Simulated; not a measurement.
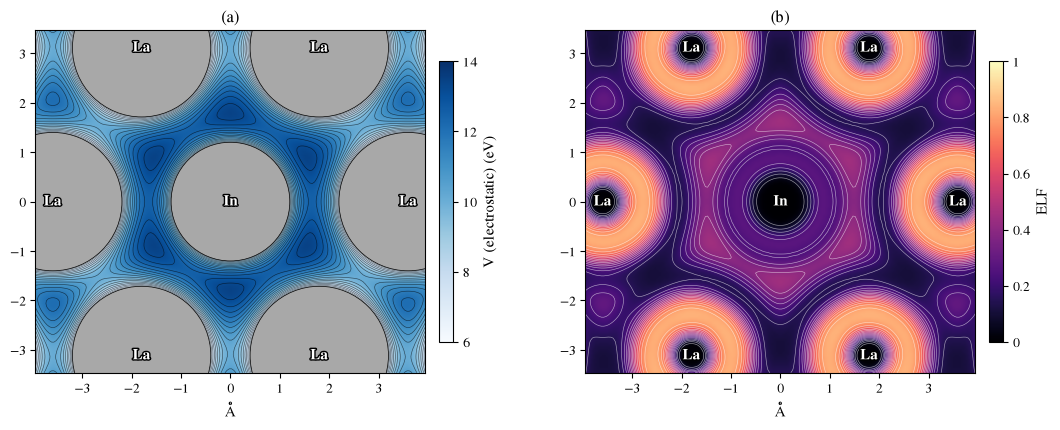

The picture shows: La₃In. (a) electrostatic potential (local pseudopotential plus Hartree) felt by an electron; (b) ELF on the (111) plane of the conventional cell. Grey discs cover the atomic cores in the potential map.

Space group Pm-3m.

Computed with an electronic-structure code, DFT, PBE, PAW with the program's default frozen-core files, scalar-relativistic.

In a PAW calculation such maps are meaningful between the atoms, not at the nuclei.

Input

```
crystal:
  lattice:
    - [5.0854, 0.0, 0.0]
    - [0.0, 5.0854, 0.0]
    - [0.0, 0.0, 5.0854]
  atoms:
    - { symbol: La, position: [0.0, 0.5, 0.5] }
    - { symbol: La, position: [0.5, 0.0, 0.5] }
    - { symbol: La, position: [0.5, 0.5, 0.0] }
    - { symbol: In, position: [0.0, 0.0, 0.0] }
kpoints:
  mp_grid: { grid: [7, 7, 7] }
  band_path:
    path:
      - [0.0, 0.0, 0.0]
      - [0.0, 0.5, 0.0]
      - [0.5, 0.5, 0.0]
      - [0.0, 0.0, 0.0]
      - [0.5, 0.5, 0.5]
      - [0.0, 0.5, 0.0]
      - [0.5, 0.5, 0.5]
      - [0.5, 0.5, 0.0]
    npoints: 14
scf:
  occupations: { method: fermi_dirac, width: 0.05 }
hamiltonian:
  xc: pbe
  pseudopotentials: { kind: paw }
output:
  forces: true
  stress: true
  eigenvalues: true
  efg: { contact_densities: true }
  populations: true
  bader: true
  dos: { projected: true, de: 0.2, e_range: [-14, 8] }
  write_density: true
  write_potential: true
  elf: true
  volumetric_format: npy
```

Launched as:

```sh
dft run input.yaml --threads 1 --pin off --max-ram 4096MiB --backend cpu --events-out ev --progress --plain --runs-dir out
```

Below, planes, directions and counts refer to the conventional cell (a = 5.09 Å, b = 5.09 Å, c = 5.09 Å, α = 90.00°, β = 90.00°, γ = 90.00°).

What do the fields say about this system?

Atoms in the plane: La and In.
La–La (3.60 Å): the ELF is about 0.10 at the midpoint; no localised pair shows between them.
La–In (3.60 Å): the ELF is about 0.25 at the midpoint: no shared electron pair shows on this line.
The features right at La lie inside the PAW spheres, where the map follows smoothed inner orbitals and isn't to be read closely.
Outside the cores the potential energy rises away from the atoms and is highest about 1.8 Å from the nearest atoms; its zero is arbitrary.

Does the calculation give a band gap?

It has no gap at the Fermi level in this calculation.

The run behind this (4 atoms in its input) took 30 s (wall time) on one thread of Arm Neoverse V1, with a peak memory of 0.48 GiB. The host was shared, and the program was a development build.
